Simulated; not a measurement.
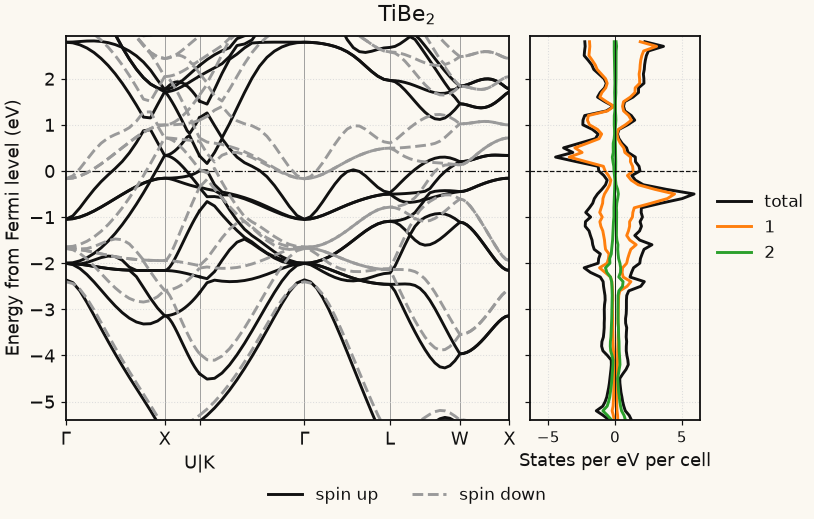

Band structure and density of states. Energies are counted from the Fermi level. The partial curves are projected on Löwdin-orthogonalised atomic shells. Spin-down states are drawn negative.

Calculation on TiBe2, space group Fd-3m (No. 227), 6 atoms in the cell.

DFT PBE, scalar-relativistic, plane waves, PAW, spin-polarised, 10×10×10 k mesh, 420 eV cutoff, Gaussian smearing of 0.1 eV.

The numbered curves are projections. Which is which? The candidates: Be 2s, Ti 3d.

1 is Ti 3d; 2 is Be 2s.

Does this material conduct, going by its bands?

A metal: 2 spin-up and 4 spin-down bands cross the Fermi level along this path.

Run time: the run behind this (6 atoms in its input, 2 SCF iterations) took 50 s on one thread (processor not recorded). The program was a development build.
